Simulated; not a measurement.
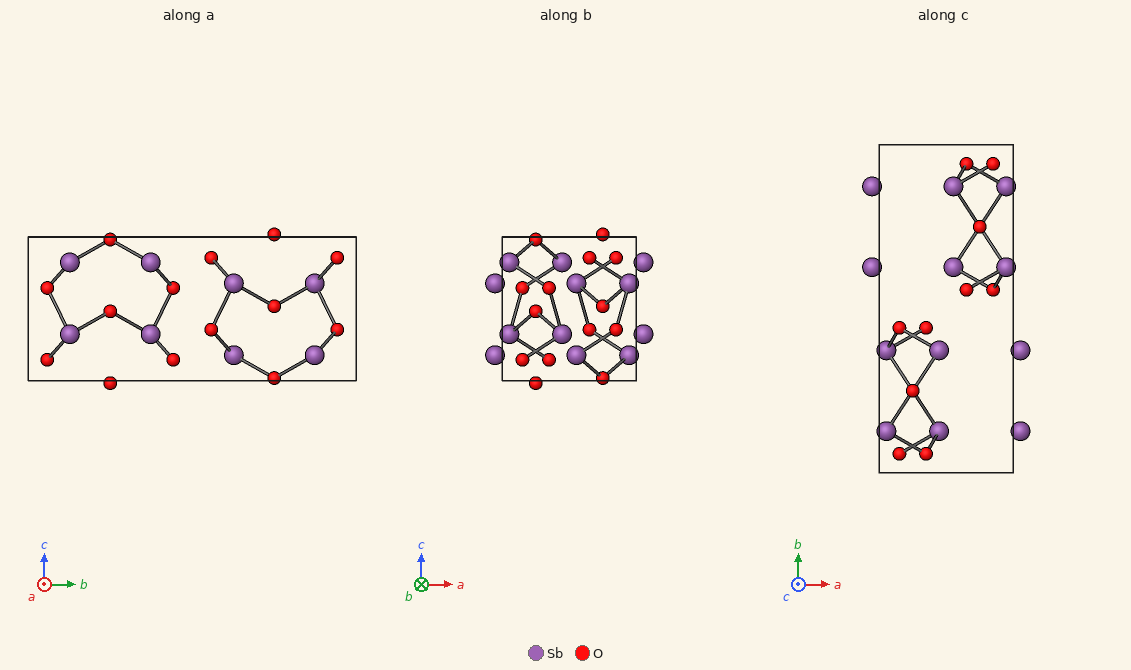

Ball-and-stick drawing of the structure, looking along the a axis, along the b axis and along the c axis. The frame is the conventional unit cell; atoms at its boundary are shown with their periodic copies.

Cell constants: a = 5.18 Å, b = 12.66 Å, c = 5.54 Å, α = 90.00°, β = 90.00°, γ = 90.00°.

Bond cut-offs: O–Sb up to 2.54 Å (cut-off distances).

Q: What composition does the cell have?

A: Sb2O3. The cell holds 8 Sb, 12 O, counting shared atoms by their share.

Q: Name the space group.

A: Pccn (No. 56), with Sb on 8e, O on 4c and O on 8e.

Provenance: a structure listed in the Materials Project. The geometry comes from a coarse first relaxation with DFT PBE, scalar-relativistic, plane waves, PAW.

The PBE cell relaxation behind this (20 atoms in its input) took 5.4 min of wall time on one thread of Intel Xeon Platinum 8259CL (Skylake/Cascade Lake), with a peak memory of 1 GiB. The host was shared with other jobs. The program was a development build.
